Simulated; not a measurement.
# A series of single points on C

System: C (4 atoms in the cell).
Method: DFT LDA+D3(BJ), scalar-relativistic, plane waves, PAW, PAW set soft_1, no spin polarisation.

The 6 runs differ only in the geometry, by a shift of atoms along one path in a fixed cell. The shift s is measured from run 4: C3 moves along the Cartesian direction (0.00, 0.00, 1.00), and C1, C2 and C4 with it in fixed proportion. The structure derives from an entry of the Crystallography Open Database.

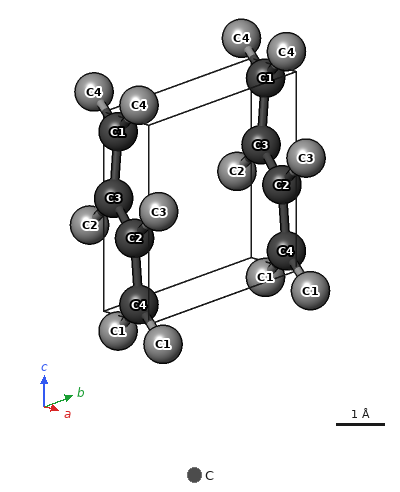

Figure 1. The structure of run 4 (ball-and-stick view of the cell of the calculation, seen slightly off an axis; neighbours outside the cell are drawn fainter; atoms are numbered from 1 in the order of the input).

**Input of run 4**
```yaml
crystal:
  lattice:
    - [-1.2230445315, 2.1162144647, 0.0]
    - [-1.2230445315, 0.0, -3.1153734075]
    - [-3.6691335946, -2.1162144647, 0.0]
  atoms:
    - { symbol: C, position: [0.2447181534, 0.0222120279, 0.9111079716] }
    - { symbol: C, position: [0.7555153304, -0.0222120279, 0.4221475338] }
    - { symbol: C, position: [0.2524164336, -0.0105281911, 0.5860017429] }
    - { symbol: C, position: [0.7473500826, 0.0105281911, 0.0807427517] }
basis:
  ecutwfc: 520.0
kpoints:
  mp_grid: { grid: [18, 14, 12] }
hamiltonian:
  xc: lda
  pseudopotentials: { kind: paw, paw: { folder: soft_1 } }
  dispersion: d3bj
scf:
  occupations: { method: gaussian, width: 0.15 }
output:
  forces: true
  stress: true
  eigenvalues: true
```

Command:
```bash
dft run input.yaml --threads 4 --pin off --max-ram 8192MiB --backend cpu --events-out ev --progress --plain --runs-dir out
```

Run 2 differs from it as follows:
```diff
-    - { symbol: C, position: [0.2447181534, 0.0222120279, 0.9111079716] }
-    - { symbol: C, position: [0.7555153304, -0.0222120279, 0.4221475338] }
-    - { symbol: C, position: [0.2524164336, -0.0105281911, 0.5860017429] }
-    - { symbol: C, position: [0.7473500826, 0.0105281911, 0.0807427517] }
+    - { symbol: C, position: [0.2473620747, 0.0112986216, 0.9138243972] }
+    - { symbol: C, position: [0.7528714091, -0.0112986216, 0.4194311082] }
+    - { symbol: C, position: [0.2497725123, 0.0003852152, 0.5832853173] }
+    - { symbol: C, position: [0.7499940039, -0.0003852152, 0.0834591773] }
```

**Results, with one run withheld**

```csv
run,shift s of C3 (Å),"free energy per atom, from the lowest run given (meV)",pressure (GPa),force along the path (eV/Å)
1,−0.0510,0.00,−0.12,0.000
2,−0.0340,?,?,?
3,−0.0170,5.97,−0.36,−1.408
4,0.0000,13.47,−0.65,−2.124
5,0.0170,24.05,−1.05,−2.856
6,0.0340,37.77,−1.56,−3.605
```

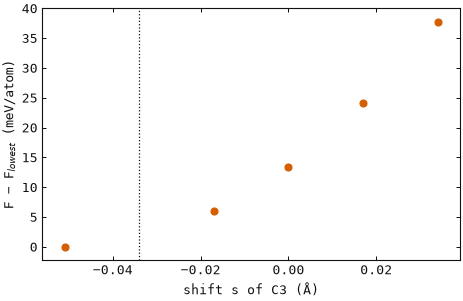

Figure 2. Free energy per atom of the runs given; the dotted line marks run 2.

Estimate the energy of run 2 from the others.

A cubic polynomial in the coordinate, fitted to the 5 runs given, misses them by under 0.01 meV per atom. With x = s + 0.0034, it reads F = 11.725 + 495.03 x + 5314.2 x² + 1872.2 x³ (meV per atom). At run 2 it gives 1.50 meV per atom, and the run itself gives 1.49. The slope of the fit gives a force −dF/ds of −0.700 eV/Å along the path (summed over the atoms that move), and the printed forces give −0.702 eV/Å. The fit has no minimum inside this range.

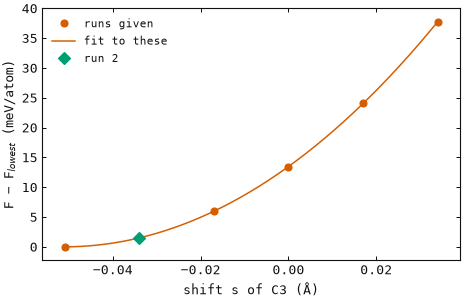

Figure 3. The fit and the withheld run.

**Output, shortened to warnings, some set-up lines, iterations and results (run 2)**
```
Warning: [file] the record states the generating functional pbe (its physics header spells it `PBE`), which answers neither for hamiltonian.xc's functional nor for the lda family's — results may be inconsistent (PPs are generated against a specific XC)
Warning: the engine holds no damping parameters fitted to this dispersion correction and functional, so the run takes those fitted to pbe (hamiltonian.dispersion, under Limitations)
Basis set: ecut = 520 eV, 847 PW (Γ)
Symmetry: 1 space group operations
k-points: 1516 of 3024 (time reversal used)
Initial density: superposition of atomic densities (chi_scale 0.1, normalization cell)
[...]
SCF iter   1: F=—  HF=-975.043835 eV  |F-HF|=—  |Δ(HF+E_count)|=         —  Δρ=1.40e-1  dr2=5.31e0  ethr=3.10e-3  ⟨swp⟩=5.4  Hψ=101248  notcnv=0
SCF iter   2: F=—  HF=-973.594164 eV  |F-HF|=—  |Δ(HF+E_count)|=    1.45e0  Δρ=8.09e-2  dr2=2.09e0  ethr=3.10e-3  ⟨swp⟩=2.2  Hψ=46849  notcnv=0
SCF iter   3: F=—  HF=-972.589650 eV  |F-HF|=—  |Δ(HF+E_count)|=    1.00e0  Δρ=7.38e-3  dr2=7.16e-3  ethr=3.10e-3  ⟨swp⟩=3.4  Hψ=50762  notcnv=0
SCF iter   4: F=—  HF=-972.591175 eV  |F-HF|=—  |Δ(HF+E_count)|=   1.52e-3  Δρ=6.36e-4  dr2=8.15e-5  ethr=4.48e-5  ⟨swp⟩=2.1  Hψ=37220  notcnv=0
SCF iter   5: F=—  HF=-972.591195 eV  |F-HF|=—  |Δ(HF+E_count)|=   1.97e-5  Δρ=4.65e-5  dr2=5.47e-7  ethr=5.09e-7  ⟨swp⟩=2.3  Hψ=26743  notcnv=0
SCF iter   6: F=-972.591195 eV  HF=-972.591195 eV  |F-HF|=2.57e-8  |Δ(HF+E_count)|=   7.24e-8  Δρ=9.39e-6  dr2=3.29e-8  ethr=6.25e-10  ⟨swp⟩=7.4  Hψ=112638  notcnv=0
SCF 1 converged in 6 iterations: F = -972.591195 eV  dr2 = 3.29e-8
SCF converged after 6 iterations
Free energy (F): -972.591195 eV
Harris-Foulkes:  -972.591195 eV  (|F-HF|=2.57e-8)
Internal energy: -972.590374 eV  (E = F + TS)
E sigma→0 (E₀):  -972.590784 eV
Entropy (-TS):   -0.000820 eV (-0.205 meV/atom)
Fermi energy:    7.846117 eV
--- Per-component energies (eV) ---
  E_band       = -21.526247
  E_kinetic    = 356.666909
  E_local      = -520.325076  (includes V_loc(G=0)·N_el)
  E_nonlocal   = 98.567682
  E_hartree    = 154.816416
  E_xc         = -186.743340
  E_vxc        = -230.969262  (∫ρ·V_xc dr)
  E_paw        = -370.869561  (= ΣΔE_a)
  E_vpaw       = -35.099921  (= ΣTr[D̂ρ^β])
  E_aug_tail   = -0.000006  (compensation charges beyond the density's cutoff)
  E_ewald      = -504.272949
  E_disp       = -0.681778  (pairwise vdW)
  E_core_change = 0.251330  (= ΣΔE_core)
  E_smearing   = -0.000820  (= −TS)
  E_closure    = 0.000000  (closes the sum)
  Σ components = -972.591195   (vs F -972.591195, Δ=0.00e0)
--- Forces (eV/Å), atoms counted from 1 ---
  atom   1  C     -0.00118010    -0.02446903     0.50247468
  atom   2  C     -0.00640061    -0.02213247    -0.50271771
  atom   3  C      0.00444116     0.02367480     0.15195347
  atom   4  C      0.00313773     0.02292727    -0.15173038
  max |Σ_I F_I| component: 1.99e-5 eV/Å
--- Stress (GPa, compression-positive) ---
       -0.079786      -0.087657      -0.023897
       -0.087657      -0.326124      -0.005221
       -0.023897      -0.005221      -0.146351
  P = ⅓ Tr σ = -0.1841 GPa (-1.841 kbar)
```

Notes on the run: the PAW datasets were made with another functional; the dispersion correction has no parameters fitted for this combination and takes those fitted for PBE.

Cost: 6 timed runs behind this (LDA+D3(BJ) single point; inputs of 4 atoms) needed 9.5 to 19 s of wall time each (median 18 s), on 4 threads of Arm Neoverse V2. The hosts were shared, and the program was a development build.
